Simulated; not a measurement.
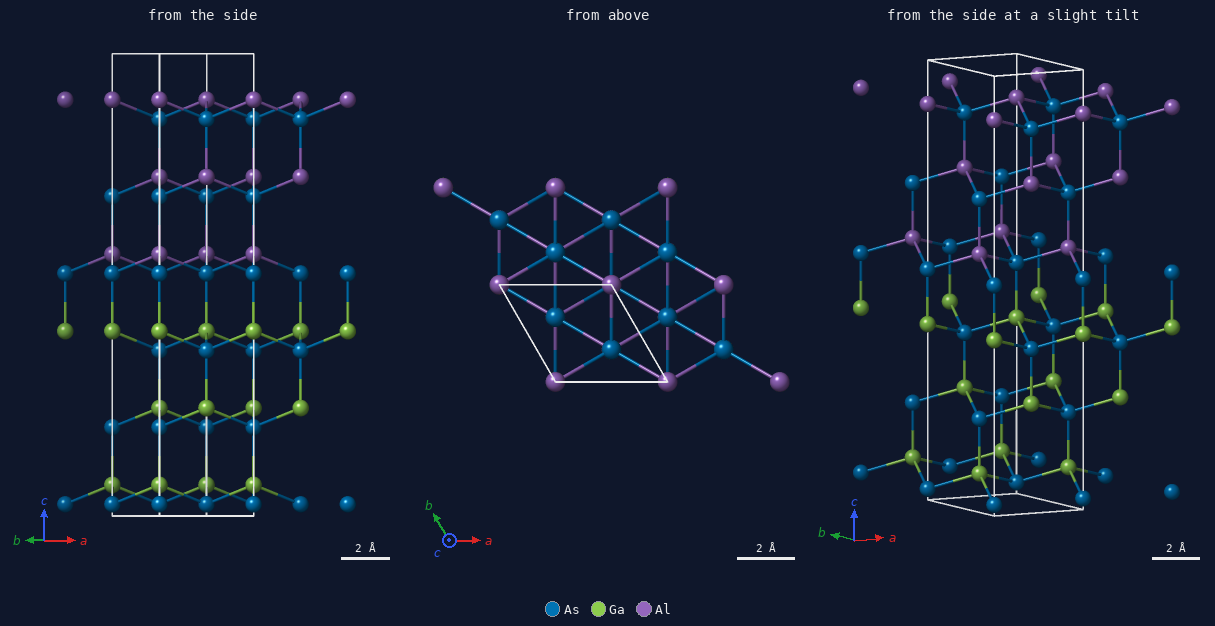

A ball-and-stick picture of a periodic stack of two materials, seen from the side, from above and from the side at a slight tilt; the box is the simulation cell in a reduced setting, and 2×2 cells are drawn in the plane (a layer on the cell's face shows at both ends).

> Name the layers and the planes on which they meet.

GaAs (1 1 1) (F-43m, 6 atoms) and AlAs (1 1 1) (F-43m, 6 atoms).

> Give the in-plane cell and the period of the stack.

The in-plane vectors are 4.00 and 4.00 Å long, those of GaAs, to which AlAs is strained; the stack repeats after 19.6 Å.

The atoms and the stacking vector were relaxed with DFT PBEsol, scalar-relativistic, plane waves, PAW, the in-plane cell held. The two parents, named as they started, are listed structures, not always the stable forms, and thin layers can change their stacking on relaxation.

Timing: the PBEsol cell relaxation behind this (12 atoms in its input) took 5.6 min of wall time on one thread (processor not recorded). The program was a development build.
